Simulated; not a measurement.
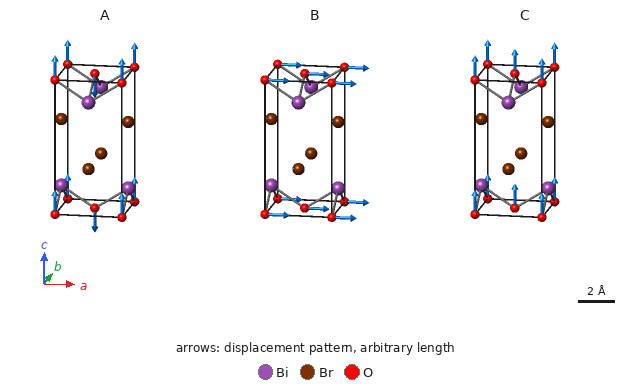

Modes of solid BiBrO, space group P4/nmm (No. 129), at the zone centre (one member of each degenerate set). The blue arrows are the displacements of the atoms (eigenvector over the root of the mass), of arbitrary overall length and sign. Style: ball-and-stick. Shown: the cell of the calculation, slightly off an axis. Only the shorter bonds are drawn.

All numbers below come from DFT LDA, scalar-relativistic, plane waves, PAW.

Frequencies are those without the non-analytic (LO–TO) term.

### Which are infrared-active and which Raman-active?

A is B₁g, Raman-active by symmetry (387 cm⁻¹). B is E_u, infrared-active by symmetry (285 cm⁻¹). C is A₂u, infrared-active by symmetry (461 cm⁻¹). The crystal has a centre of inversion, so no mode is both.

Timing: the LDA phonon run behind this took 13 min (wall time) on 2 threads of Arm Neoverse V1, with a peak memory of 1.8 GiB. The host was shared, and the program was a development build.
